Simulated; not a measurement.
# Run report: Al3Ni4, geometry relaxation (part 2 of 2)

The same run, continued: Al3Ni4 (slab, 7 atoms in the cell); DFT PBEsol, scalar-relativistic, plane waves, PAW, no spin polarisation; cutoff 420 eV, 10×10×1 k-mesh, Gaussian smearing of 0.1 eV. The structure derives from an entry of the Crystallography Open Database. The input holds or restrains some coordinates. It belongs to a series of runs on one base structure; here: clean slab, lower half held.

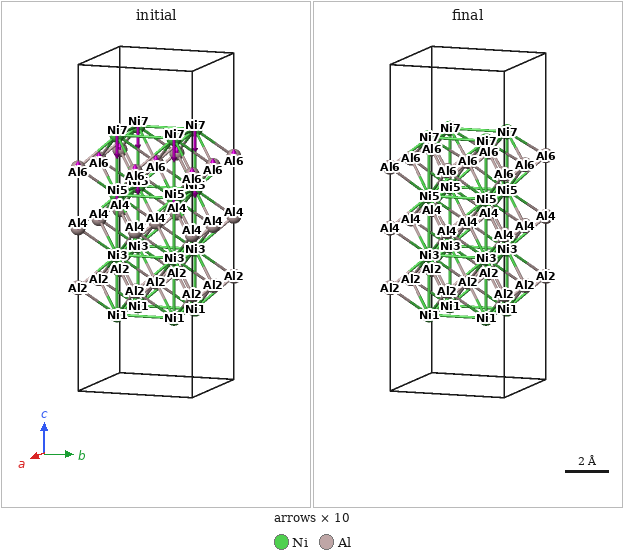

**Figure 1.** Before (left) and after (right) the restrained relaxation, at one scale (ball-and-stick view of the 2 × 2 repeat of the cell, with the vacuum cut short, seen slightly off an axis). The pink arrows give the displacements, magnified 10 times. The energy falls by 69.1 meV per cell of the calculation in 3 geometry steps. The largest force component left free by the constraints goes from 0.98 to 0.0081 eV/Å. The atom that moves furthest is Ni7 (0.12 Å). By element the largest moves are Ni 0.12 Å, Al 0.04 Å. The lattice vectors keep their values. Distances before and after: Al6–Ni7 2.479 → 2.394 Å, Ni5–Ni7 2.862 → 2.790 Å, Ni5–Al6 2.479 → 2.526 Å, Ni3–Ni5 2.862 → 2.818 Å. (Atoms are counted from 1 in the order of the input.)

```
WARN: The output density's exchange-correlation potential varies sharply where the density is thin. Do not read a vacuum level from v_tot or v_xc, or from such a field of the output density. On a cell that repeats whose density bears no net charge and no dipole along the vacuum's axis use v_es (v_loc + v_h of the components); under efield.dipole_correction with no amplitude use v_es + v_field, which holds any external_charges[].barrier, or the levels of the report's work_function block, which leave it out; under a non-zero efield.amplitude the vacuum is tilted and has no level; on a cell that repeats and bears such a dipole with no correction it is tilted too, and efield.dipole_correction with no amplitude gives each side of its ramp a level where efield: is served; in a cell that repeats whose density bears a net charge (total_charge, or a fill off its count) it is curved and has none; of a slab under crystal.periodic whose density bears no net charge use v_es, which has a level on each side, short of where the two are joined; of another it falls or rises all the way out and has none; of a slab beside external_charges read slab_vacuum_level instead, which it has where they leave it neutral. The grid or the basis barely resolves most such structure, and the values can differ between equally converged runs; as a rule a tighter scf.convergence.dr2_threshold does not remove it. Where the density itself ripples (under the LDA too) a higher basis.ecutwfc lessens it. The files hold the spikes' plane waves up to the density's cutoff. Files: v_tot_of_output_density and the like, and their columns of v_z.tsv (output.write_potential); v_xc_of_output_density and the like, and their columns of v_comp_z.tsv (output.write_potential_components). Measured: with its Gaussian average of σ = 0.25 Å subtracted twice, the exchange-correlation potential is over 0.1 eV at 1 of the grid points where the equally averaged density (valence and model cores) is under 1e-3 e/Å³, and 0.125 eV at the most among them, at an averaged density of 5.7e-9 e/Å³. See output.write_potential in the manual, Limitations
SCF converged after 9 iterations
Free energy (F): -24795.032221 eV
Harris-Foulkes:  -24795.032221 eV  (|F-HF|=1.69e-9)
Internal energy: -24795.008537 eV  (E = F + TS)
E sigma→0 (E₀):  -24795.020379 eV
Entropy (-TS):   -0.023684 eV (-3.383 meV/atom)
Fermi energy:    2.763178 eV
Dipole field:    D = -0.001236 V/Å  (p = -0.001432 e·Å, saw-weighted, corrected)
Work function:   Φ+ = 4.7891 eV   Φ− = 4.7574 eV
Levels:          The Fermi level and band energies are counted from a zero that moves with the ramp; work functions are not
--- Per-component energies (eV) ---
  E_band       = -2242.493308
  E_kinetic    = 1216.537808
  E_local      = -121962.095402  (includes V_loc(G=0)·N_el)
  E_nonlocal   = 2595.772389
  E_hartree    = 59287.558230
  E_xc         = -456.456975
  E_vxc        = -525.039610  (∫ρ·V_xc dr)
  E_paw        = -7764.532486  (= ΣΔE_a)
  E_vpaw       = -2142.780719  (= ΣTr[D̂ρ^β])
  E_aug_tail   = 0.001677  (compensation charges beyond the density's cutoff)
  E_efield     = 0.000001  (sawtooth field / dipole correction)
  E_vefield    = -0.003489  (∫n·V_field dr)
  E_ewald      = 42287.359649
  E_core_change = 0.846572  (= ΣΔE_core)
  E_smearing   = -0.023684  (= −TS)
  E_closure    = 0.000000  (closes the sum)
  Σ components = -24795.032221   (vs F -24795.032221, Δ=0.00e0)
--- Forces (eV/Å), atoms counted from 1 ---
  atom   1  Ni     0.00000000     0.00000000     0.74235266
  atom   2  Al    -0.00000000     0.00000000    -1.01435936
  atom   3  Ni    -0.00000000     0.00000000     0.27064175
  atom   4  Al    -0.00000000     0.00000000     0.00469112
  atom   5  Ni     0.00000000     0.00000000    -0.00807204
  atom   6  Al     0.00000000     0.00000000     0.00087656
  atom   7  Ni    -0.00000000     0.00000000     0.00387310
  max |Σ_I F_I| component: 3.79e-6 eV/Å
--- Band table (eV; the first three rows and the last of 21) ---
  k-point 0: bands = ["-100.2472", "-100.1975", "-99.5707", "-99.4419", "-60.8122", "-60.8122", "-60.7785", "-60.7580", "-60.7580", "-60.7334", "-60.1424", "-60.1424", "-60.1078", "-60.0156", "-59.9912", "-59.9912", "-8.0942", "-6.9525", "-5.3476", "-3.2558", "-1.2735", "-0.4463", "-0.2121", "-0.1768", "-0.1047", "0.5082", "0.6430", "0.6430", "0.7593", "1.0162", "1.0162", "1.2360", "1.3250", "1.7368", "1.7368", "1.8854", "1.8854", "1.9891", "2.0688", "2.1109", "2.2176", "3.3050", "5.1278", "6.7562", "7.4380", "8.0831", "8.5271", "8.8883", "8.8883"]
  k-point 1: bands = ["-100.2470", "-100.1974", "-99.5705", "-99.4417", "-60.8146", "-60.8120", "-60.7783", "-60.7603", "-60.7578", "-60.7332", "-60.1447", "-60.1422", "-60.1076", "-60.0154", "-59.9935", "-59.9910", "-7.9094", "-6.7743", "-5.1897", "-3.0754", "-1.1737", "-0.4477", "-0.1701", "-0.1625", "-0.0367", "0.4818", "0.6217", "0.6580", "0.7940", "0.9439", "1.0268", "1.1592", "1.2540", "1.6164", "1.7426", "1.7529", "1.8927", "1.9334", "2.1299", "2.1646", "2.2274", "3.4716", "5.2945", "6.9321", "7.2407", "7.6418", "8.2777", "8.4224", "8.7229"]
  k-point 2: bands = ["-100.2466", "-100.1970", "-99.5701", "-99.4413", "-60.8208", "-60.8115", "-60.7777", "-60.7666", "-60.7573", "-60.7327", "-60.1508", "-60.1417", "-60.1071", "-60.0149", "-59.9995", "-59.9906", "-7.3611", "-6.2472", "-4.7302", "-2.5507", "-0.9273", "-0.5592", "-0.2145", "-0.0775", "0.1430", "0.4093", "0.5471", "0.6973", "0.8008", "0.9474", "0.9669", "1.0429", "1.0938", "1.4117", "1.5429", "1.7275", "1.8212", "1.9052", "2.0371", "2.1993", "2.4627", "3.8491", "4.8471", "6.0314", "6.2795", "7.5151", "7.6620", "8.1800", "8.8431"]
  k-point 20: bands = ["-100.2440", "-100.1944", "-99.5676", "-99.4388", "-60.8349", "-60.8349", "-60.7806", "-60.7806", "-60.7741", "-60.7292", "-60.1646", "-60.1646", "-60.1038", "-60.0130", "-60.0130", "-60.0116", "-2.3678", "-1.7639", "-1.2543", "-1.2543", "-0.7735", "-0.7735", "-0.3967", "-0.3582", "-0.3187", "-0.3187", "-0.0695", "0.5642", "1.0724", "1.0724", "1.6606", "1.7563", "1.8176", "1.8585", "1.8585", "2.0762", "2.4221", "2.5977", "3.0151", "3.0151", "4.3824", "4.7519", "4.7817", "4.7817", "4.9306", "5.5857", "5.7007", "5.7007", "6.0177"]
--- Relaxed structure (4 steps of the walk, 4 accepted, 0 SCFs on fresh bases) ---
  F+E_penalty+E_count = -24795.03222138 eV   max|allowed force component| = 8.072e-3 eV/Å
  atoms:
    - { symbol: Ni, position: [0.5, 0.5, 0.3322064802] }
    - { symbol: Al, position: [0.0, 0.0, 0.38813765350000007] }
    - { symbol: Ni, position: [0.5, 0.5, 0.44406882670000003] }
    - { symbol: Al, position: [1.2650380365331305e-32, 0.0, 0.4996573164889169] }
    - { symbol: Ni, position: [0.5, 0.5, 0.5541960751178683] }
    - { symbol: Al, position: [-1.335018864086027e-31, 0.0, 0.6132469342627748] }
    - { symbol: Ni, position: [0.5, 0.5, 0.663224300865712] }
```

### Trajectory as extended XYZ (Å, eV, eV/Å), 4 frames, from step=1 to step=4
```
7
Lattice="2.8622 0.0000 0.0000 0.0000 2.8622 0.0000 0.0000 0.0000 25.5865" Properties=species:S:1:pos:R:3:forces:R:3 step=1 energy=-24794.96316
Ni    1.4311    1.4311    8.5000    0.0000   0.0000   0.7426
Al    0.0000    0.0000    9.9311    0.0000   0.0000  -0.9817
Ni    1.4311    1.4311   11.3622    0.0000   0.0000   0.3258
Al    0.0000    0.0000   12.7932    0.0000   0.0000   0.0000
Ni    1.4311    1.4311   14.2243    0.0000   0.0000  -0.3258
Al    0.0000    0.0000   15.6554    0.0000   0.0000   0.9817
Ni    1.4311    1.4311   17.0865    0.0000   0.0000  -0.7426
7
Lattice="2.8622 0.0000 0.0000 0.0000 2.8622 0.0000 0.0000 0.0000 25.5865" Properties=species:S:1:pos:R:3:forces:R:3 step=2 energy=-24795.00883
Ni    1.4311    1.4311    8.5000    0.0000   0.0000   0.7391
Al    0.0000    0.0000    9.9311    0.0000   0.0000  -0.9948
Ni    1.4311    1.4311   11.3622    0.0000   0.0000   0.2997
Al    0.0000    0.0000   12.7872    0.0000   0.0000   0.0359
Ni    1.4311    1.4311   14.2102    0.0000   0.0000  -0.2424
Al    0.0000    0.0000   15.6669    0.0000   0.0000   0.5816
Ni    1.4311    1.4311   17.0303    0.0000   0.0000  -0.4188
7
Lattice="2.8622 0.0000 0.0000 0.0000 2.8622 0.0000 0.0000 0.0000 25.5865" Properties=species:S:1:pos:R:3:forces:R:3 step=3 energy=-24795.03210
Ni    1.4311    1.4311    8.5000    0.0000   0.0000   0.7419
Al    0.0000    0.0000    9.9311    0.0000   0.0000  -1.0146
Ni    1.4311    1.4311   11.3622    0.0000   0.0000   0.2696
Al    0.0000    0.0000   12.7838    0.0000   0.0000   0.0085
Ni    1.4311    1.4311   14.1811    0.0000   0.0000  -0.0340
Al    0.0000    0.0000   15.6865    0.0000   0.0000   0.0173
Ni    1.4311    1.4311   16.9647    0.0000   0.0000   0.0111
7
Lattice="2.8622 0.0000 0.0000 0.0000 2.8622 0.0000 0.0000 0.0000 25.5865" Properties=species:S:1:pos:R:3:forces:R:3 step=4 energy=-24795.03222
Ni    1.4311    1.4311    8.5000    0.0000   0.0000   0.7424
Al    0.0000    0.0000    9.9311    0.0000   0.0000  -1.0144
Ni    1.4311    1.4311   11.3622    0.0000   0.0000   0.2706
Al    0.0000    0.0000   12.7845    0.0000   0.0000   0.0047
Ni    1.4311    1.4311   14.1799    0.0000   0.0000  -0.0081
Al    0.0000    0.0000   15.6908    0.0000   0.0000   0.0009
Ni    1.4311    1.4311   16.9696    0.0000   0.0000   0.0039
```

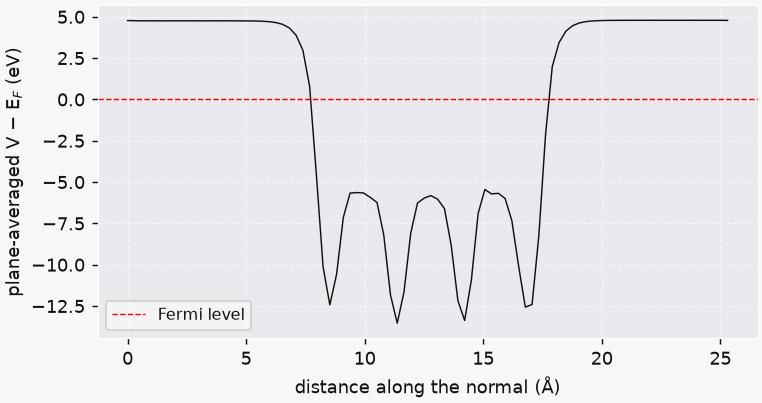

**Figure 2.** Plane average of the electrostatic potential energy of an electron across the cell, from the Fermi level. The vacuum level lies 4.79 eV above the Fermi level on the upper side and 4.76 eV on the lower.

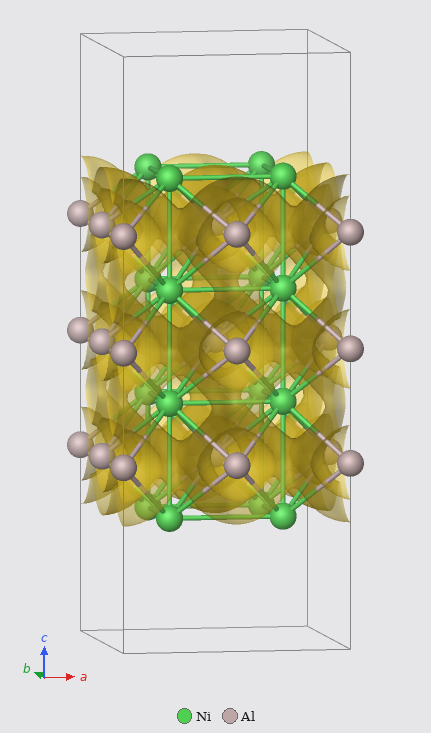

**Figure 3.** Isosurface of the ELF at 0.45 (yellow), seen at an oblique angle. Core shells and regions of very low density are left out. Sticks mark near contacts. Profiles from the grid: Al–Ni (2.39 Å): the ELF is about 0.40 at the midpoint, which marks nearly free electrons, as in a simple metal. Ni–Ni (2.79 Å): the ELF is about 0.30 at the midpoint (no localised pair between them). In a PAW calculation such maps are meaningful between the atoms, not at the nuclei.

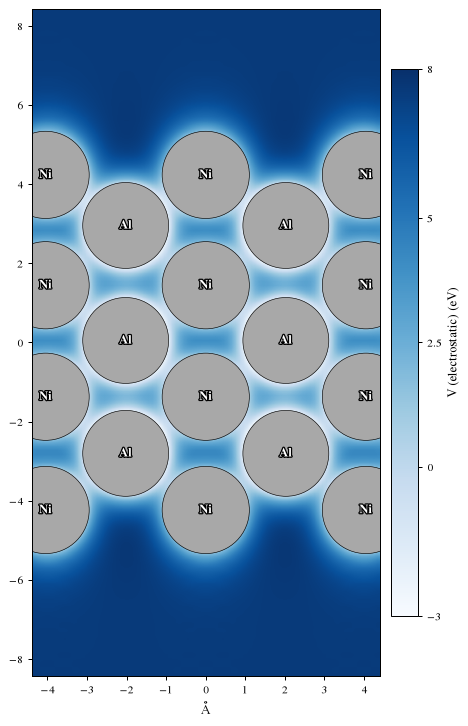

**Figure 4.** Electrostatic potential (local pseudopotential plus Hartree) felt by an electron on the (110) plane of the calculation cell, a cut from vacuum to vacuum. Grey discs, where drawn, cover atomic cores. Atoms in the plane: Ni and Al.

The run was set up as follows.

### Input
```yaml
crystal:
  lattice:
    - [2.8621655562, 0.0, 0.0]
    - [0.0, 2.8621655562, 0.0]
    - [0.0, 0.0, 25.5864966686]
  atoms:
    - { symbol: Ni, position: [0.5, 0.5, 0.3322064802] }
    - { symbol: Al, position: [0.0, 0.0, 0.3881376535] }
    - { symbol: Ni, position: [0.5, 0.5, 0.4440688267] }
    - { symbol: Al, position: [0.0, 0.0, 0.5] }
    - { symbol: Ni, position: [0.5, 0.5, 0.5559311733] }
    - { symbol: Al, position: [0.0, 0.0, 0.6118623465] }
    - { symbol: Ni, position: [0.5, 0.5, 0.6677935198] }
basis:
  ecutwfc: 420
kpoints:
  mp_grid: { grid: [10, 10, 1] }
hamiltonian:
  xc: pbesol
scf:
  occupations: { method: gaussian, width: 0.1 }
output:
  forces: true
  eigenvalues: true
  write_density: true
  write_potential: true
  elf: true
  volumetric_format: npy
relax:
  adjacent_minimum: "off"
  f_tol: 0.03
  max_steps: 70
  constraints: [{ sites: [0, 1, 2] }]
efield:
  axis: 3
  dipole_correction: true
  ramp_width: 0.04
```

Launch command:
```bash
dft run input.yaml --threads 2 --pin off --max-ram 5120MiB --backend cpu --events-out ev --progress --plain --runs-dir out
```

### Results in brief

| quantity | value |
| --- | --- |
| outcome | converged under the restraints of the input |
| electrons treated | 81 |
| free energy | −24795.0322 eV |
| work function, top face | 4.79 eV |
| work function, bottom face | 4.76 eV |
| Fermi energy | 2.763 eV |
| gap on the k-point mesh | none (metallic) |
| final volume | 209.60 Å³ |
| work function (upper face) | 4.79 eV |
| largest force (length of the vector) at the end, held atoms and coordinates included | 1.014 eV/Å |
| hardware | 2 threads of Intel Xeon @ 2.50GHz (Skylake/Cascade Lake), 192 GiB of memory available, shared host |
| wall time | 61 s (CPU time 2 min) |
| peak memory | 0.59 GiB |

### Remarks

The program warns: the exchange-correlation potential is rough where the density is thin. The run has no spin polarisation, so a magnetic state may lie lower.
